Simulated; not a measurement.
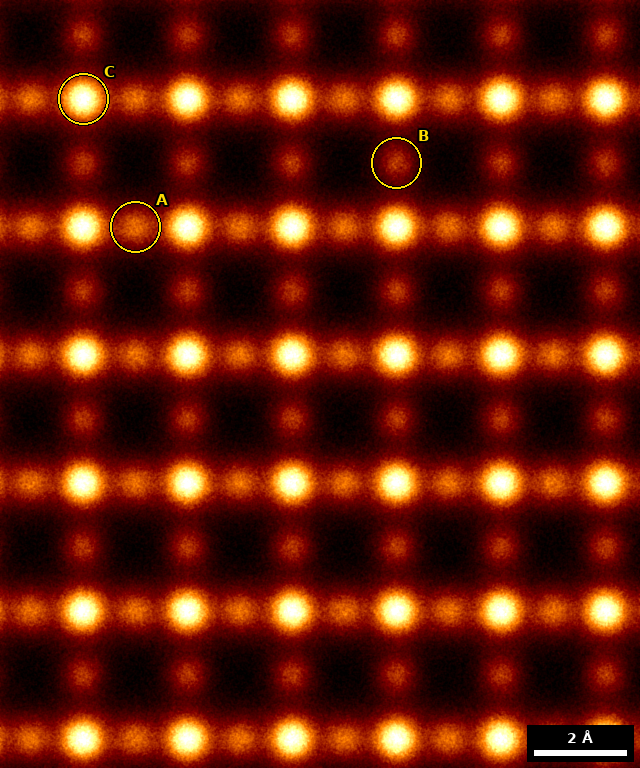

Integrated-DPC-like image of BaTiO3 (Pm-3m, No. 221) along [211]. Simulated as the projected potential of neutral atoms (B = 0.3 Å²) blurred by a 0.50 Å probe, the thin-sample limit of integrated differential phase contrast. Shot noise was added. Structure: coordinates from a relaxation (final pressure about 5 GPa) with the program, DFT, PAW plane waves, r2scan.

Space group Pm-3m (No. 221). a = 3.960 Å, b = 3.960 Å, c = 3.960 Å, α = 90.00°, β = 90.00°, γ = 90.00°
```csv
atom,site,symmetry,x,y,z
Ba,1a,m-3m,0.0000,0.0000,0.0000
Ti,1b,m-3m,0.5000,0.5000,0.5000
O,3c,4/mm.m,0.5000,0.5000,0.0000
```

**What lies under each ring?**

A: Ti (1 Ti per 9.70 Å along the beam; about 45 % of the brightest peak). B: O (2 O per 9.70 Å along the beam; about 35 % of the brightest peak). C: Ba + O (1 Ba and 1 O per 9.70 Å along the beam; the brightest kind). Brightness is counted from the darkest point of the image.

Cost: the run behind this (10 atoms in its input) took 95 s of wall time on 2 threads (processor not recorded). Command: `dft run input.yaml --threads 2 --pin off --max-ram 4096MiB --backend cpu --events-out ev --progress --plain --runs-dir out`. The program was a development build.
